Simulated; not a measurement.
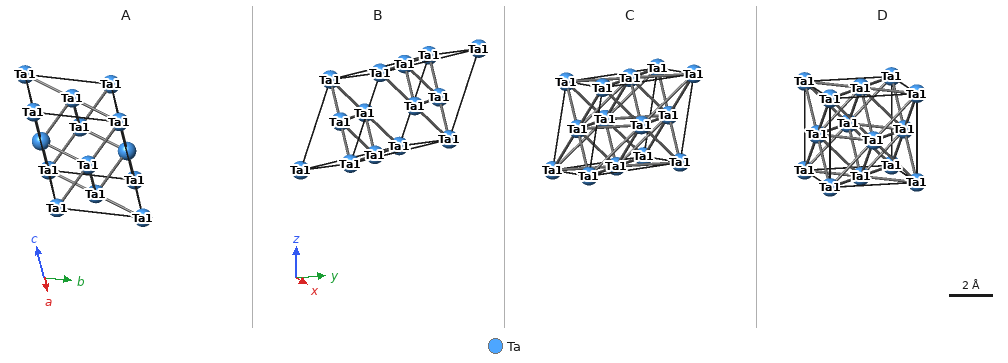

Crystalline Ta (Fm-3m): the ratio of the cell's length along [111] to its lengths across, counted as 1 for the reference, is changed at fixed volume (a trigonal path), with the atoms kept at their fractional coordinates. x, y and z are the Cartesian axes of the input. A ball-and-stick model of the conventional cell (4 times the calculation's cell), seen slightly off an axis. Lengths and directions refer to the drawn axes.

Level of theory: DFT PBEsol, scalar-relativistic, plane waves, PAW. Settings: plane-wave cutoff 420 eV; k-point mesh 22 × 22 × 22; occupations gaussian; smearing width 0.15 eV; no spin polarisation. Energies (free energies at the smearing named) are counted from the cell as listed in its source, which wasn't relaxed.

Q: Rank the frames from lowest to highest energy.

A: Lowest first: D (the relative ratio 1.00, 0 meV/atom), C (the relative ratio 1.41, 610 meV/atom), A (the relative ratio 0.50, 914 meV/atom), B (the relative ratio 2.00, 3416 meV/atom). Over the whole scan: of the computed points the lowest is at the relative ratio 1.00, 0 meV/atom. The end points stand at 914 meV/atom (0.50) and 3416 meV/atom (2.00). The unrelaxed reference is under a pressure of −5.9 GPa. The distortion takes the space group from Fm-3m to R-3m, except for Pm-3m at 0.50. At the relative ratio 2.00 the cell of the drawing goes a 4.220 → 4.737 Å, b 4.220 → 4.737 Å, c 4.220 → 4.737 Å, α 90.0° → 60.0°, β 90.0° → 60.0°, γ 90.0° → 60.0°.

Time and hardware: 11 of the runs behind this (PBEsol single point) needed 4.2 to 18 s of wall time each (median 12 s), on one thread of Arm Neoverse V1. Launch command: `dft run input.yaml --threads 1 --pin off --max-ram 2560MiB --backend cpu --events-out ev --progress --plain --runs-dir out`. The hosts were shared, so the times are rough. The program was a development build.
